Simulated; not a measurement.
**TlBr: under pressure**

This session takes TlBr and sets out to find the equilibrium cell, relax to small forces and stress and follow cell and modes under pressure.

The COD entry's cell or inner coordinates are ideal or old and differ from later refinements, so a difference from it is no clean test against experiment.

Computed with an electronic-structure code (DFT PBEsol, scalar-relativistic, plane waves, PAW, unless a step's input says otherwise).

**1. The starting structure**

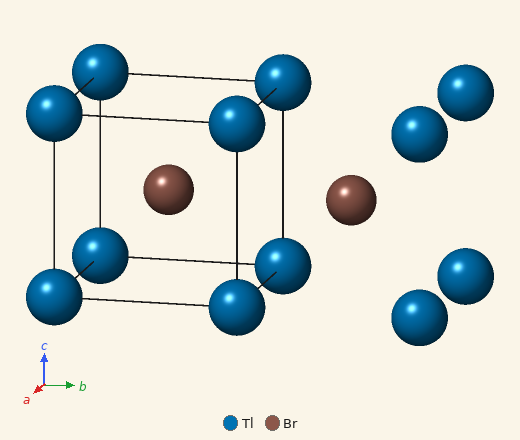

The starting structure, seen slightly off an axis (thallium blue, bromine brown). 1×2×1 cells are drawn. Atoms on the faces are drawn again on the opposite ones.

As a file:

```cif
data_structure
_symmetry_space_group_name_H-M 'P 1'
_symmetry_Int_Tables_number 1
_cell_length_a 3.9700
_cell_length_b 3.9700
_cell_length_c 3.9700
_cell_angle_alpha 90.000
_cell_angle_beta 90.000
_cell_angle_gamma 90.000
_cell_volume 62.57
loop_
_atom_site_label
_atom_site_type_symbol
_atom_site_fract_x
_atom_site_fract_y
_atom_site_fract_z
_atom_site_occupancy
Tl1 Tl 0.00000 0.00000 0.00000 1
Br1 Br 0.50000 0.50000 0.50000 1
```

Source of the structure: the Crystallography Open Database.

**2. Quick check of gap, pressure and forces**

The input, input.yaml:

```yaml
crystal:
  lattice:
    - [3.97, 0.0, 0.0]
    - [0.0, 3.97, 0.0]
    - [0.0, 0.0, 3.97]
  atoms:
    - { symbol: Tl, position: [0.0, 0.0, 0.0] }
    - { symbol: Br, position: [0.5, 0.5, 0.5] }
basis:
  ecutwfc: 420
kpoints:
  mp_grid: { grid: [4, 4, 4] }
hamiltonian:
  xc: pbesol
scf:
  occupations: { method: gaussian, width: 0.1 }
output:
  forces: true
  stress: true
  eigenvalues: true
```

The run is started by

```console
> dft run input.yaml --threads 1 --pin off --max-ram 1228MiB --backend cpu --events-out ev --progress --plain --runs-dir out
```

The log of the run, shortened:

```text
Warning: RAYON_NUM_THREADS=1 ignored (pool sized by the plan → 1); use --threads N
[...]
Pseudopotentials: kind: paw
Pseudopotential: Tl, paw, valence charge 13, recommended cutoff 420 eV (normal), Tl.paw
Pseudopotential: Br, paw, valence charge 7, recommended cutoff 420 eV (normal), Br.paw
Functional definition: PBEsol
[...]
Crystal: 2 atoms, lattice volume = 62.571 Å³
Basis set: ecut = 420 eV, 1237 PW (Γ), exchange–correlation on 54×54×54 points (8 copies of the dense FFT grid, shifted against one another)
Bands: 14, of which v1, the nominal top of the filled ones, is band 10 counted from 1 (9 counted from 0)
Symmetry: 48 space group operations
Space group: Pm-3m (ITA 221), of the structure as read, at distance tolerance 4.0e-5 Å
[...]
SCF converged after 7 iterations
Free energy (F): -14033.675194 eV
[...]
E sigma→0 (E₀):  -14033.675194 eV
Fermi energy:    5.979326 eV
[...]
--- Forces (eV/Å), atoms counted from 1 ---
  atom   1  Tl    -0.00000000    -0.00000000    -0.00000000
  atom   2  Br     0.00000000    -0.00000000     0.00000000
[...]
--- Stress (GPa, compression-positive) ---
       -0.876763       0.000000       0.000000
        0.000000      -0.876763       0.000000
        0.000000       0.000000      -0.876763
  P = ⅓ Tr σ = -0.8768 GPa (-8.768 kbar)
--- Band table (eV; the first three rows and the last of 10) ---
  k-point 0: bands = ["-8.6703", "-4.9700", "-4.9700", "-4.7871", "-4.7871", "-4.7871", "0.3933", "3.7805", "3.7805", "3.7805", "11.9673", "11.9673", "12.3150", "12.3150"]
[...]
```

It took 1.5 s on 1 thread of an Arm CPU, shared host; peak memory 0.27 GiB.

The probe gives pressure -0.9 GPa, largest force 0.00 eV/Å, gap on this mesh 1.70 eV. The gap decides the next run's mesh: 8×8×8 points and a smearing of 0.02 eV.

**3. Relaxing cell and atoms**

input.yaml, as its differences from that of step 2:

```diff
@@ -11,3 +11,3 @@
 kpoints:
-  mp_grid: { grid: [4, 4, 4] }
+  mp_grid: { grid: [8, 8, 8] }
 hamiltonian:
@@ -15,3 +15,3 @@
 scf:
-  occupations: { method: gaussian, width: 0.1 }
+  occupations: { method: gaussian, width: 0.02 }
 output:
@@ -20 +20,6 @@
   eigenvalues: true
+relax:
+  adjacent_minimum: "off"
+  f_tol: 0.005
+  max_steps: 80
+  cell: { stress_tol: 0.05 }
```

The run is started by

```console
> dft run input.yaml --threads 1 --pin off --max-ram 1228MiB --backend cpu --events-out ev --progress --plain --runs-dir out
```

The log of the run:

```text
Warning: RAYON_NUM_THREADS=1 ignored (pool sized by the plan → 1); use --threads N
Engine: dft, aarch64-unknown-linux-gnu
[... 4 set-up lines as earlier in the session ...]
  exchange = pbesol_x
  correlation = pbesol_c
Crystal: 2 atoms, lattice volume = 62.571 Å³
Basis set: ecut = 420 eV, 1237 PW (Γ), exchange–correlation on 54×54×54 points (8 copies of the dense FFT grid, shifted against one another)
Bands: 14, of which v1, the nominal top of the filled ones, is band 10 counted from 1 (9 counted from 0)
[... 2 set-up lines as earlier in the session ...]
k-points: 35 of 512
Non-local potential: Tl, projectors of the file, l = 0: 2, l = 1: 2, l = 2: 2, l = 3: 1
Non-local potential: Br, projectors of the file, l = 0: 2, l = 1: 2, l = 2: 2
PAW form: soft (Blöchl's): semilocal exchange-correlation on the pseudo side does not see the compensation charge
PAW frozen core: Tl, regenerated for the run's functional, and the local potential with it (the file was generated under x = pbe(κ = 0.804, μ = 0.2195149727645171), c = pbe(β = 0.06672455060314922))
PAW frozen core: Br, regenerated for the run's functional, and the local potential with it (the file was generated under x = pbe(κ = 0.804, μ = 0.2195149727645171), c = pbe(β = 0.06672455060314922))
PAW one-centre angular grid: Tl, 590 points (default); XC on 64 Gauss nodes
PAW one-centre angular grid: Br, 110 points (default); XC on 64 Gauss nodes
Initial density: superposition of atomic densities (neutral atoms: chi_scale 0, normalization atom), corrected by the library's trained network
Initial wavefunctions: pseudopotential atomic-orbital guess
Functional: x = pbesol(κ = 0.804, μ = 0.12345679012345678), c = pbesol(β = 0.046)
SCF iter   1: F=—  HF=-14033.692679 eV  |F-HF|=—  |Δ(HF+E_count)|=         —  Δρ=2.50e-3  dr2=6.76e-3  ethr=1.77e-3  ⟨swp⟩=6.8  Hψ=2845  notcnv=0
preconditioner: auto → Resta (q_TF=auto, 2.256 Å⁻¹)  ε∞=3.6  [insulator: Δε(μ)=1.659 eV  Ē_g=12.922 eV  σ=0.020 eV  W_gap=1.00  n_scr=18 (ndim 8)  ℏωp=21.0 eV  f_vac=0.000  D(μ)=0.00/eV (n_scr^D=0)  ε∞_Penn≈3.6]
SCF iter   2: F=—  HF=-14033.689567 eV  |F-HF|=—  |Δ(HF+E_count)|=   3.11e-3  Δρ=1.40e-3  dr2=2.32e-3  ethr=3.38e-5  ⟨swp⟩=2.3  Hψ=1236  notcnv=0
SCF iter   3: F=—  HF=-14033.689190 eV  |F-HF|=—  |Δ(HF+E_count)|=   3.77e-4  Δρ=5.64e-4  dr2=2.92e-4  ethr=1.16e-5  ⟨swp⟩=2.0  Hψ=980  notcnv=0
SCF iter   4: F=—  HF=-14033.689101 eV  |F-HF|=—  |Δ(HF+E_count)|=   8.92e-5  Δρ=1.18e-4  dr2=6.23e-6  ethr=1.46e-6  ⟨swp⟩=2.0  Hψ=840  notcnv=0
SCF iter   5: F=—  HF=-14033.689109 eV  |F-HF|=—  |Δ(HF+E_count)|=   8.22e-6  Δρ=3.94e-5  dr2=1.77e-6  ethr=3.11e-8  ⟨swp⟩=2.0  Hψ=828  notcnv=0
SCF iter   6: F=-14033.689109 eV  HF=-14033.689109 eV  |F-HF|=6.21e-9  |Δ(HF+E_count)|=   2.53e-7  Δρ=4.59e-6  dr2=1.39e-8  ethr=5.00e-10  ⟨swp⟩=3.9  Hψ=1998  notcnv=0
SCF 1 converged in 6 iterations: F = -14033.689109 eV  dr2 = 1.39e-8
relax step   1: F+E_penalty+E_count = -14033.68910908 eV  Δ(F+E_penalty+E_count) = +0.000e0 eV  max|allowed force component| = 6.763e-30 eV/Å  Δτ_max = 0.0000 Å  P = -1.022 GPa  Ω = 62.571 Å³  (6 SCF iters, dr2 threshold 1.00e-7 eV, accepted)
Crystal: 2 atoms, lattice volume = 61.014 Å³
Basis set: ecut = 420 eV, 1213 PW (Γ), exchange–correlation on 54×54×54 points (8 copies of the dense FFT grid, shifted against one another)
Initial density: handed on by an earlier stage of this run
Initial wavefunctions: those handed on with the density
iter 1 solved again at ethr=4.80e-6 eV; its pass at ethr=3.10e-3 eV (dr2=9.60e-4 eV) is discarded
SCF iter   1: F=—  HF=-14033.696943 eV  |F-HF|=—  |Δ(HF+E_count)|=         —  Δρ=7.53e-4  dr2=1.05e-3  ethr=4.80e-6  ⟨swp⟩=2.0  Hψ=3490  notcnv=0
preconditioner: auto → Resta (q_TF=auto, 2.265 Å⁻¹)  ε∞=3.7  [insulator: Δε(μ)=1.621 eV  Ē_g=13.026 eV  σ=0.020 eV  W_gap=1.00  n_scr=18 (ndim 8)  ℏωp=21.3 eV  f_vac=0.000  D(μ)=0.00/eV (n_scr^D=0)  ε∞_Penn≈3.7]
SCF iter   2: F=—  HF=-14033.696617 eV  |F-HF|=—  |Δ(HF+E_count)|=   3.26e-4  Δρ=3.62e-4  dr2=1.93e-4  ethr=4.80e-6  ⟨swp⟩=2.0  Hψ=575  notcnv=0
SCF iter   3: F=—  HF=-14033.696545 eV  |F-HF|=—  |Δ(HF+E_count)|=   7.21e-5  Δρ=1.22e-4  dr2=1.31e-5  ethr=9.63e-7  ⟨swp⟩=2.4  Hψ=639  notcnv=0
SCF iter   4: F=-14033.696542 eV  HF=-14033.696542 eV  |F-HF|=1.03e-7  |Δ(HF+E_count)|=   3.43e-6  Δρ=1.70e-5  dr2=1.33e-7  ethr=1.00e-9  ⟨swp⟩=5.3  Hψ=3061  notcnv=0
SCF 2 converged in 4 iterations: F = -14033.696542 eV  dr2 = 1.33e-7
relax step   2: F+E_penalty+E_count = -14033.69654164 eV  Δ(F+E_penalty+E_count) = -7.433e-3 eV  max|allowed force component| = 2.169e-30 eV/Å  Δτ_max = 0.0000 Å  P = -0.441 GPa  Ω = 61.014 Å³  energy of the carried Pulay correction = +2.463e-4 eV  (4 SCF iters, dr2 threshold 2.00e-7 eV, accepted)
Crystal: 2 atoms, lattice volume = 59.882 Å³
Basis set: ecut = 420 eV, 1189 PW (Γ), exchange–correlation on 54×54×54 points (8 copies of the dense FFT grid, shifted against one another)
iter 1 solved again at ethr=2.53e-6 eV; its pass at ethr=3.10e-3 eV (dr2=5.05e-4 eV) is discarded
SCF iter   1: F=—  HF=-14033.698376 eV  |F-HF|=—  |Δ(HF+E_count)|=         —  Δρ=5.54e-4  dr2=5.50e-4  ethr=2.53e-6  ⟨swp⟩=2.0  Hψ=3460  notcnv=0
preconditioner: auto → Resta (q_TF=auto, 2.273 Å⁻¹)  ε∞=3.7  [insulator: Δε(μ)=1.571 eV  Ē_g=13.078 eV  σ=0.020 eV  W_gap=1.00  n_scr=18 (ndim 8)  ℏωp=21.5 eV  f_vac=0.000  D(μ)=0.00/eV (n_scr^D=0)  ε∞_Penn≈3.7]
SCF iter   2: F=—  HF=-14033.698206 eV  |F-HF|=—  |Δ(HF+E_count)|=   1.70e-4  Δρ=2.73e-4  dr2=1.06e-4  ethr=2.53e-6  ⟨swp⟩=1.9  Hψ=562  notcnv=0
SCF iter   3: F=—  HF=-14033.698162 eV  |F-HF|=—  |Δ(HF+E_count)|=   4.42e-5  Δρ=8.98e-5  dr2=7.08e-6  ethr=5.28e-7  ⟨swp⟩=2.3  Hψ=632  notcnv=0
SCF iter   4: F=-14033.698160 eV  HF=-14033.698160 eV  |F-HF|=5.04e-8  |Δ(HF+E_count)|=   1.58e-6  Δρ=1.27e-5  dr2=7.59e-8  ethr=1.00e-9  ⟨swp⟩=5.0  Hψ=2943  notcnv=0
SCF 3 converged in 4 iterations: F = -14033.698160 eV  dr2 = 7.59e-8
relax step   3: F+E_penalty+E_count = -14033.69816044 eV  Δ(F+E_penalty+E_count) = -1.619e-3 eV  max|allowed force component| = 1.397e-30 eV/Å  Δτ_max = 0.0000 Å  P = +0.045 GPa  Ω = 59.882 Å³  energy of the carried Pulay correction = +4.320e-4 eV  (4 SCF iters, dr2 threshold 2.00e-7 eV, accepted)
Initial wavefunctions: pseudopotential atomic-orbital guess (no wavefunctions were taken with the density)
iter 1 solved again at ethr=8.36e-7 eV; its pass at ethr=3.10e-3 eV (dr2=1.67e-4 eV) is discarded
SCF iter   1: F=—  HF=-14033.697724 eV  |F-HF|=—  |Δ(HF+E_count)|=         —  Δρ=5.53e-5  dr2=3.43e-7  ethr=8.36e-7  ⟨swp⟩=3.1  Hψ=4348  notcnv=0
eigensolver tolerance schedule: the retry pair's looser diagonalisation over-reported the residual by 485.86 of it (diagonalisation noise at 0.15 of the residual, at the tolerance the schedule requests for it); recorded, not acted on — ethr = c·dr2/N_el stays at c = 1.0e-1
preconditioner: auto → Resta (q_TF=auto, 2.273 Å⁻¹)  ε∞=3.7  [insulator: Δε(μ)=1.582 eV  Ē_g=13.073 eV  σ=0.020 eV  W_gap=1.00  n_scr=18 (ndim 8)  ℏωp=21.5 eV  f_vac=0.000  D(μ)=0.00/eV (n_scr^D=0)  ε∞_Penn≈3.7]
SCF iter   2: F=—  HF=-14033.697730 eV  |F-HF|=—  |Δ(HF+E_count)|=   6.21e-6  Δρ=2.90e-5  dr2=9.18e-8  ethr=1.72e-9  ⟨swp⟩=2.6  Hψ=897  notcnv=0
SCF iter   3: F=—  HF=-14033.697731 eV  |F-HF|=—  |Δ(HF+E_count)|=   1.44e-7  Δρ=3.39e-6  dr2=3.15e-9  ethr=4.59e-10  ⟨swp⟩=2.5  Hψ=758  notcnv=0
SCF iter   4: F=—  HF=-14033.697731 eV  |F-HF|=—  |Δ(HF+E_count)|=   3.27e-9  Δρ=7.58e-7  dr2=2.99e-10  ethr=1.58e-11  ⟨swp⟩=2.5  Hψ=831  notcnv=0
SCF iter   5: F=-14033.697731 eV  HF=-14033.697731 eV  |F-HF|=1.82e-12  |Δ(HF+E_count)|=  2.66e-10  Δρ=5.63e-8  dr2=2.42e-12  ethr=1.00e-12  ⟨swp⟩=5.0  Hψ=2627  notcnv=0
SCF 4 converged in 5 iterations: F = -14033.697731 eV  dr2 = 2.42e-12
relax step   4: F+E_penalty+E_count = -14033.69773058 eV  Δ(F+E_penalty+E_count) = +4.299e-4 eV  max|allowed force component| = 6.635e-31 eV/Å  Δτ_max = 0.0000 Å  P = +0.045 GPa  Ω = 59.882 Å³  stress off target by 4.46e-2 GPa  SCF on the basis re-selected at this cell (its energy is not comparable with the rows above)  (5 SCF iters)
basis re-selected at this cell: Δ(F+E_penalty+E_count) = +4.299e-4 eV, ΔP = -0.000 GPa vs the last step (what re-selecting the basis moved, of the pressure what is left beyond the Pulay correction that the steps carried, after the strain that the cell walked since its last selection, with what the two solves' SCF thresholds leave and, on support functions, any second-order correction that the steps lacked; it is no measure of the basis error at this ecutwfc). This SCF's stress stands 4.46e-2 GPa from its target on what of the cell is left free (relax.cell.stress_tol is 5.00e-2 GPa) and its largest allowed force component is 6.64e-31 eV/Å (relax.f_tol is 5.00e-3 eV/Å): within both
SCF converged after 5 iterations
Free energy (F): -14033.697731 eV
Harris-Foulkes:  -14033.697731 eV  (|F-HF|=1.82e-12)
Internal energy: -14033.697731 eV  (E = F + TS)
E sigma→0 (E₀):  -14033.697731 eV
Fermi energy:    6.532325 eV
--- Per-component energies (eV) ---
  E_band       = -33.030488
  E_kinetic    = 464.816669
  E_local      = -1186.394714  (includes V_loc(G=0)·N_el)
  E_nonlocal   = 390.422776
  E_hartree    = 413.067329
  E_xc         = -490.684359
  E_vxc        = -246.212507  (∫ρ·V_xc dr)
  E_paw        = -12218.172522  (= ΣΔE_a)
  E_vpaw       = -281.797407  (= ΣTr[D̂ρ^β])
  E_aug_tail   = 0.000032  (compensation charges beyond the density's cutoff)
  E_ewald      = -1406.883478
  E_core_change = 0.130535  (= ΣΔE_core)
  E_smearing   = -0.000000  (= −TS)
  E_closure    = 0.000000  (closes the sum)
  Σ components = -14033.697731   (vs F -14033.697731, Δ=0.00e0)
--- Forces (eV/Å), atoms counted from 1 ---
  atom   1  Tl     0.00000000    -0.00000000    -0.00000000
  atom   2  Br     0.00000000     0.00000000     0.00000000
  max |Σ_I F_I| component: 1.30e-30 eV/Å
--- Stress (GPa, compression-positive) ---
        0.044621      -0.000000       0.000000
       -0.000000       0.044621      -0.000000
        0.000000      -0.000000       0.044621
  P = ⅓ Tr σ = 0.0446 GPa (0.446 kbar)
--- Band table (eV; the first three rows and the last of 35) ---
  k-point 0: bands = ["-8.3487", "-4.4522", "-4.4522", "-4.2443", "-4.2443", "-4.2443", "0.8958", "4.1809", "4.1809", "4.1809", "12.4485", "12.4485", "13.0785", "13.0785"]
  k-point 1: bands = ["-8.3096", "-4.4502", "-4.4295", "-4.2555", "-4.2555", "-4.2433", "0.7243", "4.2565", "4.2565", "4.2898", "11.4512", "12.5436", "12.8234", "12.8234"]
  k-point 2: bands = ["-8.2118", "-4.4455", "-4.3761", "-4.2823", "-4.2823", "-4.2409", "0.3292", "4.4492", "4.4492", "4.6427", "9.7393", "12.2204", "12.2204", "12.8148"]
  k-point 34: bands = ["-7.7076", "-4.4151", "-4.4151", "-4.4151", "-4.1738", "-4.1738", "2.9715", "3.5277", "3.5277", "3.5277", "7.5404", "7.5404", "7.5404", "18.6833"]
--- Relaxed structure (3 steps of the walk, 3 accepted, 1 SCFs on fresh bases) ---
  F+E_penalty+E_count = -14033.69773058 eV   max|allowed force component| = 6.635e-31 eV/Å   (the final SCF, on the basis selected at the relaxed cell)
  cell:  # Å, volume = 59.8818 Å³
    - [3.9122952210825597, -1.8938311119807817e-33, -1.2839532962581572e-34]
    - [-1.8938311119807817e-33, 3.9122952210825597, -6.419766481290786e-35]
    - [-1.2839532962581572e-34, -6.419766481290786e-35, 3.9122952210825597]
  atoms:
    - { symbol: Tl, position: [4.0426741066095975e-35, -6.064011159909433e-36, -1.010668526651572e-36] }
    - { symbol: Br, position: [0.5, 0.5, 0.5] }
```

Wall time 14 s (1 thread of an Arm CPU, shared host); peak memory 0.32 GiB.

Relaxation path:

```
step  energy from step 1 (eV/cell)  largest force component (eV/Å)  pressure (GPa)  volume (Å³)
   1                        0.0000                          0.0000           -1.02        62.57
   2                       -0.0074                          0.0000           -0.44        61.01
   3                       -0.0091                          0.0000            0.05        59.88
   4                       -0.0086                          0.0000            0.04        59.88
```

Step 1 is the start. Step 4 repeats the geometry before it on a plane-wave basis chosen anew for that cell, so its energy need not be comparable with the rows above.

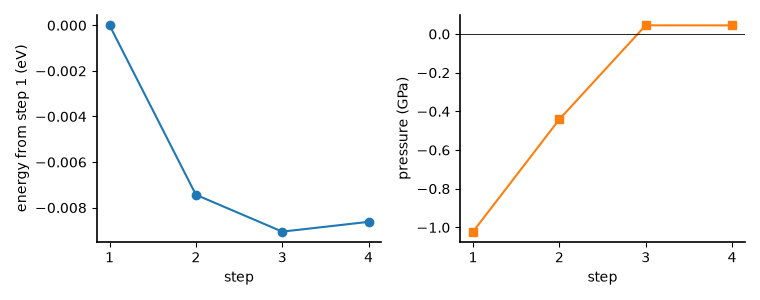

Energy and pressure along the relaxation.

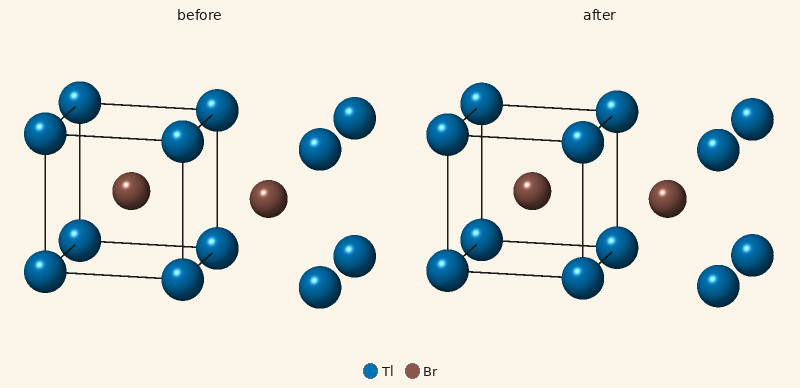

Before and after, at one scale. The change is too small to see at this scale.

|  | before | after | change |
| --- | --- | --- | --- |
| a (Å) | 3.970 | 3.912 | -1.5 % |
| b (Å) | 3.970 | 3.912 | -1.5 % |
| c (Å) | 3.970 | 3.912 | -1.5 % |
| volume (Å³/atom) | 31.29 | 29.94 | -4.3 % |
| shortest distance (Å) | 3.438 | 3.388 | -1.5 % |
| space group (0.01 Å) | Pm-3m | Pm-3m | same |

Forces and stress were held to the start's 48 operations: a distortion of lower symmetry was not tested.

**4. Tight relaxation for the response runs**

Response runs need a geometry at rest under their own mesh and occupations; hence this stricter relaxation.

The input, input.yaml:

```yaml
crystal:
  lattice:
    - [3.9122952211, 0.0, 0.0]
    - [0.0, 3.9122952211, 0.0]
    - [0.0, 0.0, 3.9122952211]
  atoms:
    - { symbol: Tl, position: [0.0, 0.0, 0.0] }
    - { symbol: Br, position: [0.5, 0.5, 0.5] }
basis:
  ecutwfc: 420
kpoints:
  mp_grid: { grid: [8, 8, 8] }
hamiltonian:
  xc: pbesol
scf:
  occupations: { method: fixed }
output:
  forces: true
  stress: true
  eigenvalues: true
relax:
  adjacent_minimum: "off"
  f_tol: 0.001
  max_steps: 60
  cell: { stress_tol: 0.01 }
```

The run is started by

```console
> dft run input.yaml --threads 1 --pin off --max-ram 1228MiB --backend cpu --events-out ev --progress --plain --runs-dir out
```

The log of the run, shortened:

```text
Warning: RAYON_NUM_THREADS=1 ignored (pool sized by the plan → 1); use --threads N
[...]
[... 4 set-up lines as earlier in the session ...]
[...]
Crystal: 2 atoms, lattice volume = 59.882 Å³
[...]
  F+E_penalty+E_count = -14033.69774137 eV   max|allowed force component| = 4.191e-30 eV/Å   (the final SCF, on the basis selected at the relaxed cell)
  cell:  # Å, volume = 59.9804 Å³
    - [3.914440678110222, 2.3055989464448236e-33, -1.0030885127016853e-35]
    - [2.289549530241597e-33, 3.914440678110222, 0.0]
    - [-1.0030885127016853e-35, 0.0, 3.914440678110222]
  atoms:
    - { symbol: Tl, position: [5.127877403740388e-37, 1.2819693517559221e-37, 6.409846754675485e-38] }
    - { symbol: Br, position: [0.49999999999999994, 0.49999999999999994, 0.49999999999999994] }
```

It took 13 s on 1 thread of an Arm CPU, shared host; peak memory 0.32 GiB.

Step by step:

```csv
step,energy from step 1 (eV/cell),largest force component (eV/Å),pressure (GPa),volume (Å³)
1,0.0000,0.0000,0.04,59.88
2,0.0000,0.0000,0.02,59.95
3,0.0000,0.0000,0.00,59.98
4,0.0000,0.0000,0.00,59.98
```

Step 1 is the start. Step 4 repeats the geometry before it on a plane-wave basis chosen anew for that cell, so its energy need not be comparable with the rows above.

|  | before | after | change |
| --- | --- | --- | --- |
| a (Å) | 3.912 | 3.914 | +0.1 % |
| b (Å) | 3.912 | 3.914 | +0.1 % |
| c (Å) | 3.912 | 3.914 | +0.1 % |
| volume (Å³/atom) | 29.94 | 29.99 | +0.2 % |
| shortest distance (Å) | 3.388 | 3.390 | +0.1 % |
| space group (0.01 Å) | Pm-3m | Pm-3m | same |

The run keeps the 48 symmetry operations of the start, so it could not have lowered the symmetry.

(Part 1 of 4 ends here.)
